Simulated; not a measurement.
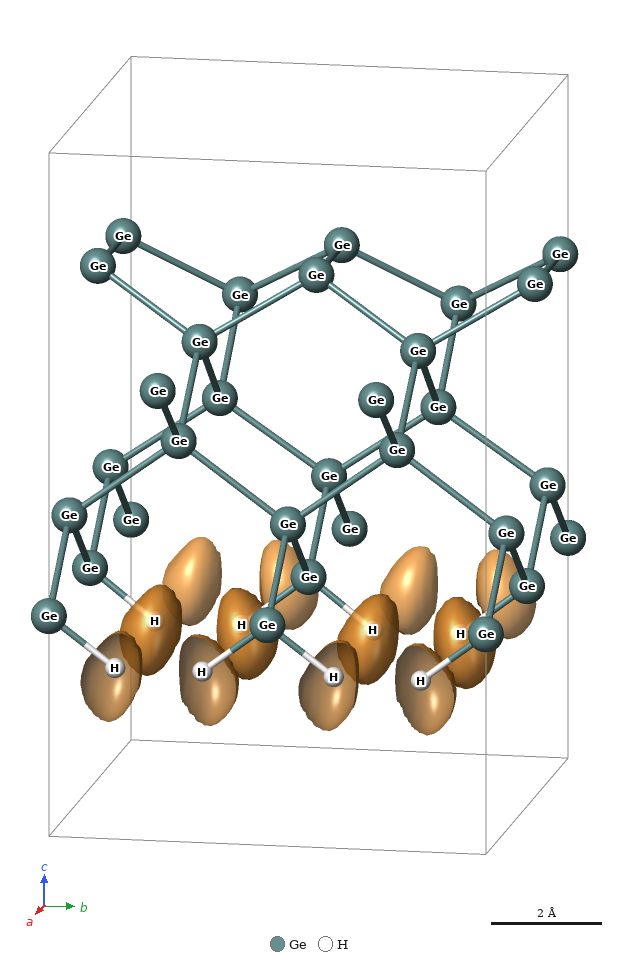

Ge5H2 (slab). Isosurface of the ELF at 0.9 (orange), seen slightly off an axis. Only the valence region is drawn (cores and ρ < 0.01 e/Å³ removed). Sticks mark near contacts.

Relaxed with some atoms or directions held in place (force components of up to 0.6 eV/Å remain).

These are results of DFT PBE, scalar-relativistic, plane waves, PAW, not measurements.

Core electrons are frozen (PAW), and the valence fields are smoothed inside the atomic spheres.

Where are the electrons localised?

Answer. At this value the surface marks out eight regions around hydrogen nuclei, counted in one cell of 28 atoms. Counts are for one cell; the picture repeats the cell along the surface. Profiles from the grid: Ge–H (1.54 Å): the ELF climbs to about 1 towards the hydrogen. Ge–Ge (2.46 Å): the ELF peaks at about 0.75 between the atoms.

Run time: the PBE relaxation behind this (28 atoms in its input) took 2.6 min (wall time) on 4 threads of Arm Neoverse V1, with a peak memory of 3.5 GiB. The host was shared with other jobs. The program was a development build.
